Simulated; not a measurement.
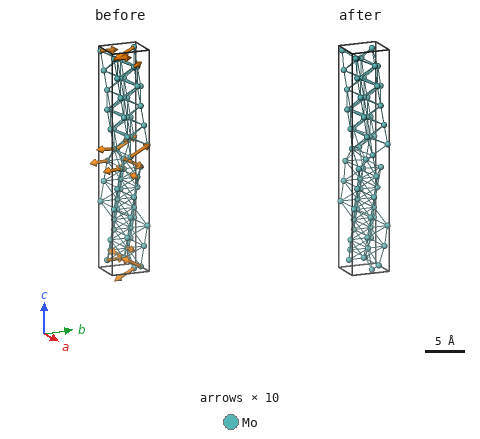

The structure of an interface cell of composition Mo before (left) and after (right) a relaxation, at one scale. The orange arrows give the displacements, magnified 10 times.

The picture is a ball-and-stick view of the cell of the calculation (origin shifted), seen slightly off an axis.

Case: symmetric tilt boundary Sigma 11 (3 3 2), mirror between planes, shift [0.5, 0].

All numbers below come from DFT PBE, scalar-relativistic, plane waves, PAW. Set-up: plane-wave cutoff 420 eV; k-point mesh 8 × 6 × 2; occupations gaussian; smearing width 0.1 eV; no spin polarisation; cell relaxed at fixed a, b, alpha, beta, gamma; force threshold 0.02 eV/Å; at most 60 steps.

Q: Summarise the run.

A: The run was cut off at its time limit before it had confirmed the relaxation, so the last structure need not be the relaxed one. Over 2 geometry steps the energy falls by 6.480 eV per cell of the calculation. The largest force component goes from 6.9 to 0.61 eV/Å. The pressure goes from 7.15 to 1.56 GPa. The largest moves relative to the cell, 0.32 Å, are those of Mo atoms. The volume changes by +0.2 %, with a unchanged at 4.470 Å, b unchanged at 5.241 Å, c 29.948 → 30.005 Å (+0.2 %). Among the contacts that change: Mo–Mo 2.065 → 2.578 Å, Mo–Mo 2.737 → 3.028 Å, Mo–Mo 2.737 → 2.472 Å, Mo–Mo 3.160 → 2.936 Å.

Cost: the PBE cell relaxation behind this (44 atoms in its input) was stopped at its time limit after 39 min of wall time on 4 threads of Arm Neoverse V2, with a peak memory of 8.9 GiB. Launch command: `dft run input.yaml --threads 4 --pin off --max-ram 11264MiB --backend cpu --events-out ev --progress --plain --runs-dir out`. The host was shared, and the program was a development build.
